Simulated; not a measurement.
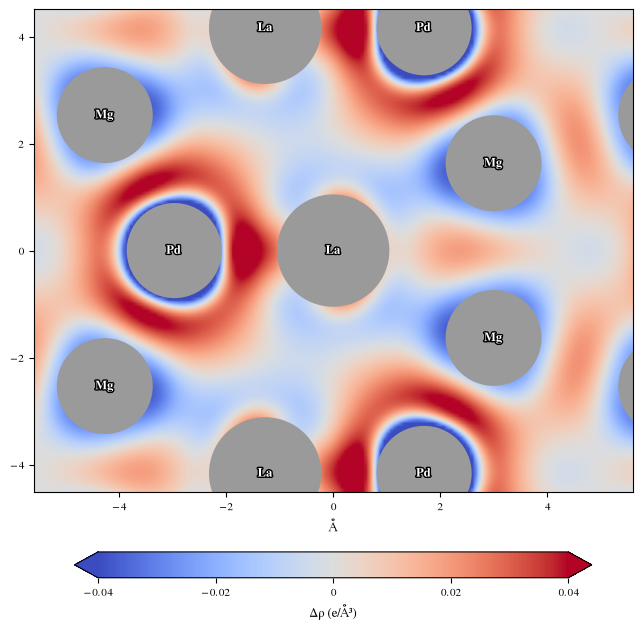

*LaMg2Pd. Density of the crystal less the sum of free-atom densities: a map on the (100) plane of the conventional cell, with grey discs over the atomic cores. Cores are masked to 1.0 Å (La), 0.9 Å (Mg) and 0.9 Å (Pd).*

Space group Cmcm. The cell comes from a database of computed structures, not from a measurement.

Theory: DFT PBE, scalar-relativistic, plane waves, PAW.

In a PAW calculation such maps are meaningful between the atoms, not at the nuclei.

Describe the bonding charge.

Mg–Pd (2.81 Å): Δρ is +0.03 e/Å³ at the midpoint. La–Pd (2.97 Å): Δρ is +0.05 e/Å³ at the midpoint. Mg–Mg (3.10 Å): Δρ is about zero at the midpoint (this contact isn't in the plane drawn). La–Mg (3.41 Å): Δρ is −0.009 e/Å³ at the midpoint. Over the whole cell, outside the masked cores, the largest gain, 0.05 e/Å³, lies 1.3 Å from a palladium nucleus and 1.7 Å from a lanthanum one, and the largest loss lies at the edge of the masked core of Pd. The rearranged charge, half the integral of |Δρ|, is about 0.21 e an atom. Bader charges: La +1.01, Mg +0.89 and Pd −2.79 e. Among metals such charges hang on how the charge between the atoms is shared out.

Metal or insulator at this level?

It is metallic at this level of theory.

Cost of the run: 110 s on 2 threads of Arm Neoverse N1 (shared host), peak memory 0.92 GiB.
